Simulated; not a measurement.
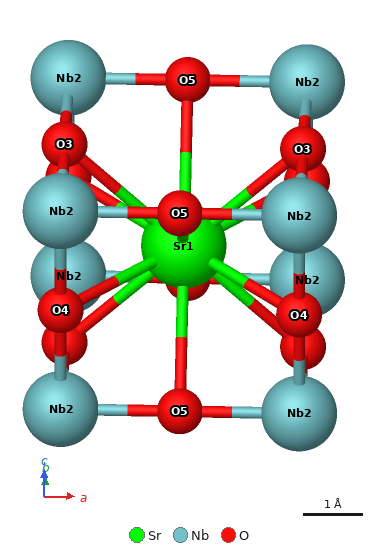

This is a symmetric starting cell of SrNbO3. Style: ball-and-stick. Shown: the cell of the calculation, from a free direction.

Level of theory: DFT PBEsol, scalar-relativistic, plane waves, PAW. Settings: plane-wave cutoff 420 eV; k-point mesh 10 × 10 × 10; occupations gaussian; smearing width 0.1 eV; no spin polarisation.

Now this is done to it. All lengths are scaled by +4.2 % (volume +13.2 %), the atoms keeping their fractional coordinates. No relaxation follows. The starting cell wasn't computed here and needn't be at equilibrium, so the pressure needn't be due to the change alone.

> What is the effect?

Near-neighbour distances before and after: O–Sr 2.878 → 2.999 Å, Nb–O 2.035 → 2.121 Å. The space group stays Pm-3m (No. 221). The pressure is −21.3 GPa (not all of it need come from the change, since the unchanged cell can be under pressure at this level too). All forces vanish by symmetry.

The changed structure in the same view:

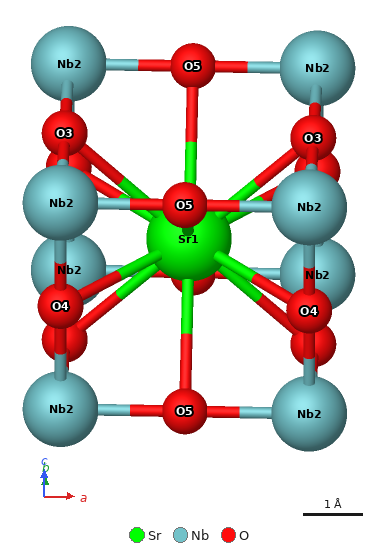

Limits of the set-up: an odd number of electrons was run without spin polarisation, which fails if the electron would localise.

Timing: the PBEsol single point behind this (5 atoms in its input) took 13 s of wall time on one thread (processor not recorded). The command was `dft run input.yaml --threads 1 --pin off --max-ram 1331MiB --backend cpu --events-out ev --progress --plain --runs-dir out`. The program was a development build.
